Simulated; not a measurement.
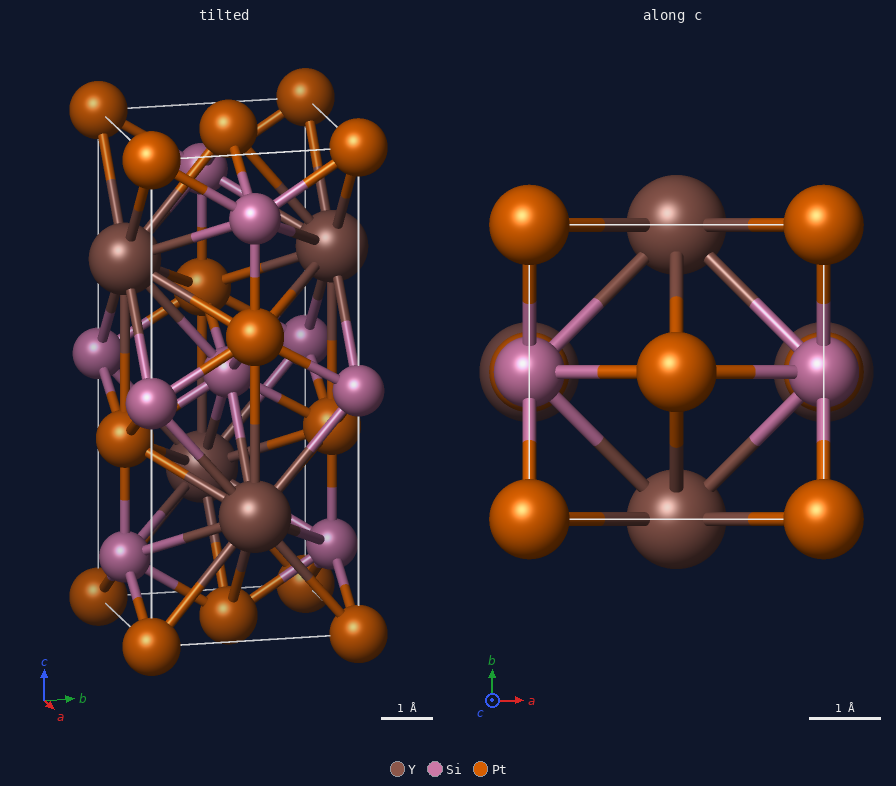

We look at a ball-and-stick model of the crystal slightly off an axis and along the c axis. Atoms at the boundary of the conventional unit cell (the box) are drawn once for each face, edge or corner they touch.

YSi₂Pt₂, space group P4/nmm (No. 129), a = 4.203 Å, b = 4.203 Å, c = 9.864 Å, α = 90.00°, β = 90.00°, γ = 90.00°. It goes back to a structure listed in the Materials Project. Earlier steps of the study may have refined or changed the cell and positions. It was run through an electronic-structure code as a DFT input.

This one geometry was computed with an electronic-structure code (DFT, plane waves, PAW) at four levels of theory: PBEsol, PBE with spin-orbit coupling, PBE and r2SCAN.

**Which level gives the highest pressure at this volume, and what does that say about its equilibrium volume?**

Highest: PBE with spin-orbit coupling (-0.4 GPa) and PBE (0.0 GPa), which points to the largest equilibrium volume. Lowest, with the smallest volume: PBEsol (-5.0 GPa). Levels within 0.5 GPa of each other can't be told apart.

**How does the band gap change with the level of theory?**

All levels give a metal.

**Collect the results in a table.**

| level | cutoff (eV) | k-mesh of the run's cell | gap (eV) | pressure (GPa) |
| --- | --- | --- | --- | --- |
| PBEsol | 420 | 8×8×4 | metal | -5.0 |
| PBE with spin-orbit coupling | 420 | 8×8×4 | metal | -0.4 |
| PBE | 420 | 8×8×4 | metal | 0.0 |
| r2SCAN | 500 | 8×8×4 | metal | -2.6 |

Gaps are taken on the k-mesh or band path of each run.

Wall times with 10 atoms in the input: PBE single point, 2.5 min; PBEsol single point, 2.7 min; r2SCAN single point, 3.8 min; PBE single point with spin-orbit coupling, 5.7 min. They ran on 2 threads of Intel Xeon Platinum 8259CL (Skylake/Cascade Lake). The times give a sense of scale, and aren't a controlled comparison. The hosts were shared with other jobs. The program was a development build.
